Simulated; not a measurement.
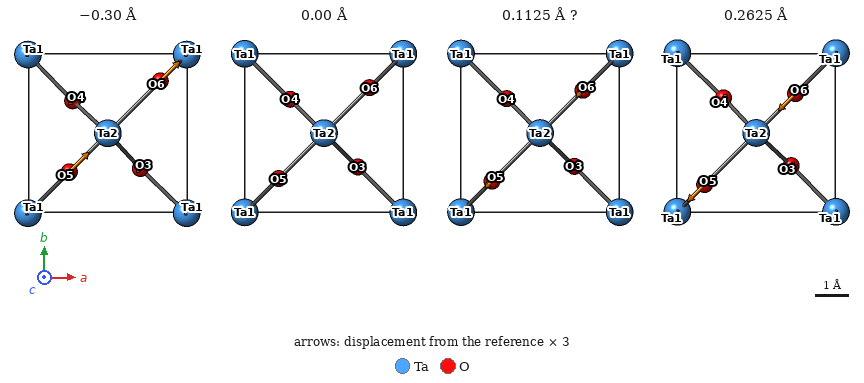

A scan of a crystal of TaO₂ (P4_2/mnm): a normal mode at the zone centre (one arbitrary combination within a set of 2 degenerate modes) is frozen in with the cell fixed, the amplitude being the largest displacement of an atom. A ball-and-stick model of the cell of the calculation, repeated 1 × 1 × 2 with one cell outlined, seen along the c axis. Orange arrows: displacements from the reference.

Theory: DFT PBEsol, scalar-relativistic, plane waves, PAW. (plane-wave cutoff 420 eV; k-point mesh 10 × 10 × 16; occupations gaussian; smearing width 0.15 eV; no spin polarisation). Energies (free energies at the smearing named) are counted from the relaxed crystal.

```csv
largest displacement (Å),ΔE (eV/cell)
−0.3000,2.35
−0.1500,0.55
0.0000,0.00
0.0375,0.03
0.0750,0.13
0.1125,?
0.1875,0.87
0.2250,1.28
0.2625,1.78
```

Estimate the missing energy from the other rows, and compare with the calculation.

A straight line between the two neighbours gives 0.38 eV/cell. A cubic through the four nearest rows (0.0375, 0.0750, 0.1875, 0.2250) gives, with Lagrange weights, (−0.3000)(0.03) + (1.0000)(0.13) + (0.5000)(0.87) + (−0.2000)(1.28) = 0.30 eV/cell. The calculation gives 0.30 eV/cell, so the cubic is right to the digits shown and the straight line 0.08 eV/cell too high, as the curve bends upwards here.

The whole profile:

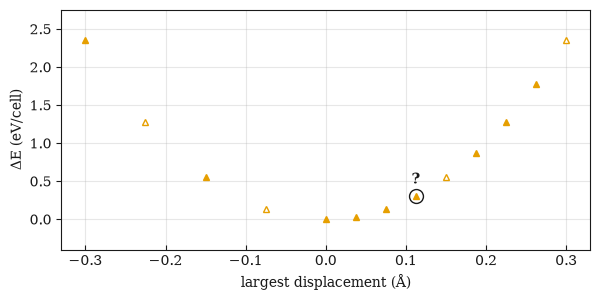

Wall times, where recorded: PBEsol single point (9 runs, 6 atoms), 2.8 to 8.3 s each; PBEsol phonon run, 63 s. They ran on 2 threads of AMD EPYC 9R45 (Zen 5). Launch command: `dft run input.yaml --threads 2 --pin off --max-ram 5120MiB --backend cpu --events-out ev --progress --plain --runs-dir out`. The times give a sense of scale, and aren't a controlled comparison. The hosts were shared, and the program was a development build.
